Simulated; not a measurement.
Cell and atoms:

Space group P1 (No. 1). a = 3.891 Å, b = 3.911 Å, c = 3.917 Å, α = 90.87°, β = 90.63°, γ = 90.10°
```json
{"atom": "Ir", "site": "1a", "symmetry": "1", "x": "0.5267", "y": "0.0011", "z": "0.0126"}
{"atom": "Ir", "site": "1a", "symmetry": "1", "x": "0.9917", "y": "0.4904", "z": "0.0004"}
{"atom": "Nb", "site": "1a", "symmetry": "1", "x": "0.5000", "y": "0.5000", "z": "0.5000"}
{"atom": "Ir", "site": "1a", "symmetry": "1", "x": "0.0102", "y": "0.9808", "z": "0.5342"}
```

> Describe what this structure looks like.

The formula is NbIr₃. There is no symmetry operation other than the lattice translations (P1). It is a distorted form of a primitive cubic structure, space group Pm-3m (No. 221) within 0.45 Å: Cu₃Au (L1₂) type. One cell contains 1 Nb, 3 Ir, 4 atoms in all.

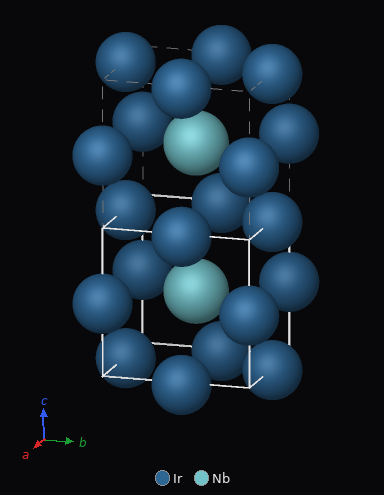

Spheres-only representation of a periodic structure, projected slightly off an axis. A 1×1×2 array of cells is drawn; the unit cell has the solid edges.

The cell started as a structure as deposited in the Crystallography Open Database. The cell was then strained or its atoms displaced on purpose. An electronic-structure calculation with the program was run on it.

At this level of theory the cell isn't at rest (compressed, at 6 GPa and force components up to 1.5 eV/Å), so its distances can differ from those at equilibrium, the more so the softer the solid.

Cost: the PBE single point behind this (4 atoms in its input) took 32 s of wall time on 2 threads (processor not recorded). The program was a development build.
